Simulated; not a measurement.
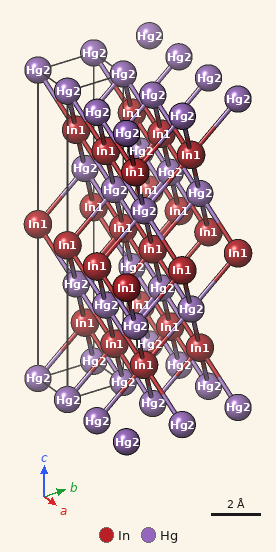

The starting point is a symmetric starting cell of InHg. The picture is a ball-and-stick view of the conventional cell (3 times the calculation's cell), repeated 3 × 2 × 1 with one cell outlined, seen slightly off an axis. Lengths and directions refer to the drawn axes.

Computed with DFT PBE, scalar-relativistic, plane waves, PAW. (plane-wave cutoff 420 eV; k-point mesh 15 × 15 × 15; occupations gaussian; smearing width 0.1 eV; no spin polarisation)

Change: The cell is strained by −3.1 % along c and −1.6 % across it (volume −6.1 %), the atoms keeping their fractional coordinates. No relaxation follows. The starting cell wasn't computed here and needn't be at equilibrium, so the pressure needn't be due to the change alone.

Question: Predict the response.

Answer: Near-neighbour distances before and after: Hg–In 3.012 → 2.940 Å. The space group stays R-3m (No. 166). The pressure is 8.8 GPa (not all of it need come from the change, since the unchanged cell can be under pressure at this level too). The principal stresses (compression positive) are 9.9 GPa along c and 8.2 GPa across it. All forces vanish by symmetry.

Drawn alike, the variant:

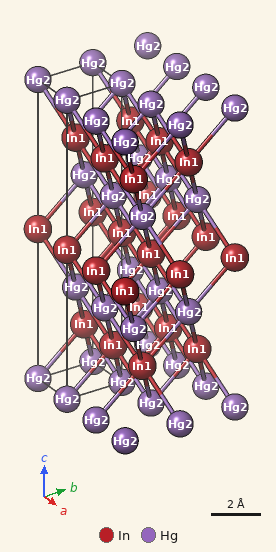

The PBE single point behind this (2 atoms in its input) took 36 s of wall time on one thread (processor not recorded). Command: `dft run input.yaml --threads 1 --pin off --max-ram 1331MiB --backend cpu --events-out ev --progress --plain --runs-dir out`. The program was a development build.
